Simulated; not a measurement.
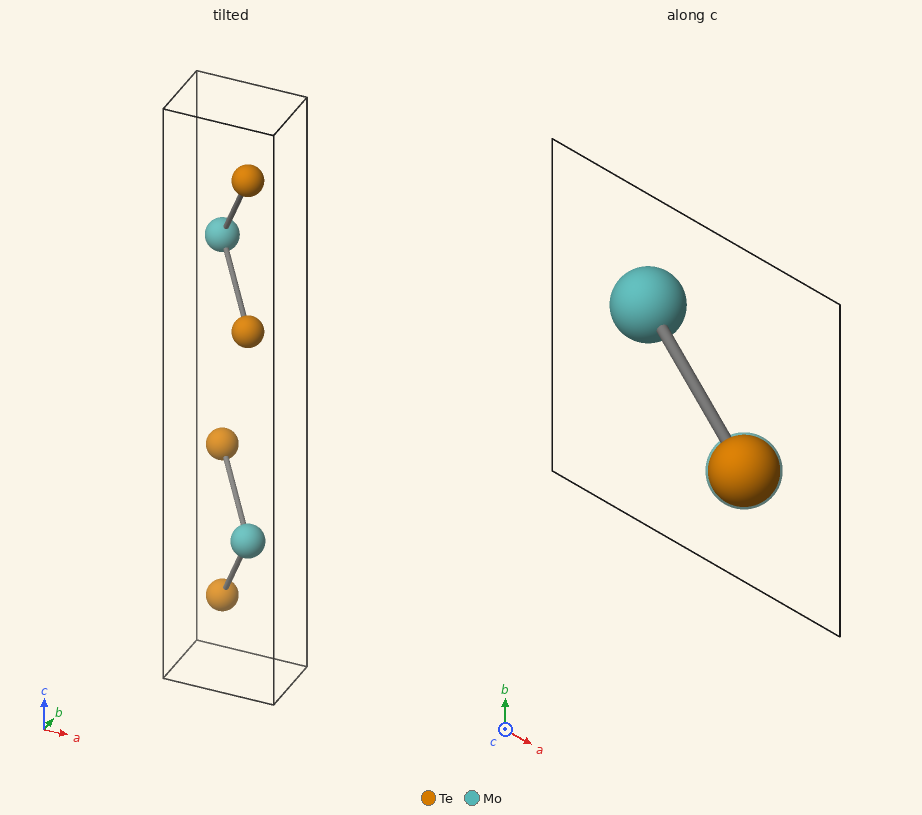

Structure drawing (ball-and-stick), viewed slightly off an axis and along the c axis. The lines enclose the unit cell; boundary atoms appear with their images. Cell: a = 3.50 Å, b = 3.50 Å, c = 13.70 Å, α = 90.00°, β = 90.00°, γ = 120.00°.

The structure comes from a structure listed in the Materials Project. Earlier steps of the study may have refined or changed the cell and positions. It was the input of a calculation with the program.

**What can be read from this drawing?**

The structure is one of Te$_{2}$Mo. Within 0.01 Å the space group is P6_3/mmc (No. 194), primitive hexagonal: 2H molybdenite (MoS₂) type. It has 6 atoms to the cell (4 Te, 2 Mo). Each Te atom is coordinated by three Mo in a trigonal pyramidal arrangement at about 2.7 Å. Mo is coordinated by six Te in a trigonal prismatic arrangement at about 2.7 Å. The contacts within bonding distance build Te2Mo layers parallel to (001).

Theory: DFT r2SCAN, scalar-relativistic, plane waves, PAW. Numerical settings: wavefunction cutoff 500 eV, Brillouin-zone sampling on a 9×9×2 mesh, Gaussian smearing of 0.02 eV, no spin polarisation.

**What is the band gap, if any?**

A semiconductor at this level, with a gap of 0.71 eV, indirect.

**How are the electrons shared out in a Bader analysis?**

Te -0.33 e; Mo +0.66 e.

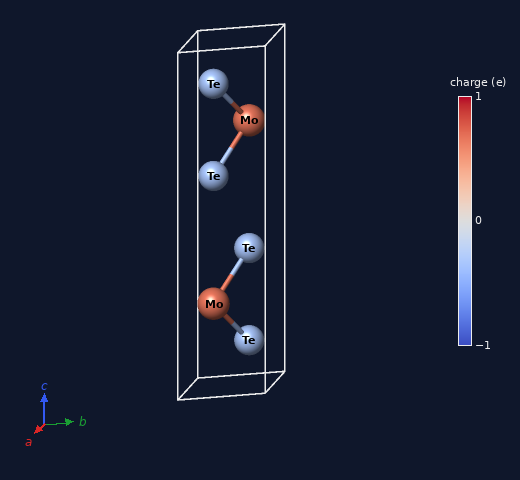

The atoms coloured by those charges. The run's cell of 6 atoms is drawn.

**Are forces and stress small enough to call this relaxed?**

No. The largest force is 0.28 eV/Å, on Te. The pressure is 3.1 GPa, so the cell would expand.

The r2SCAN single point behind this (6 atoms in its input) needed 79 s of wall time on one thread of Intel Xeon 6975P-C (Granite Rapids). Command: `dft run input.yaml --threads 1 --pin off --max-ram 2560MiB --backend cpu --events-out ev --progress --plain --runs-dir out`. The host was shared, so the time is rough. The program was a development build.
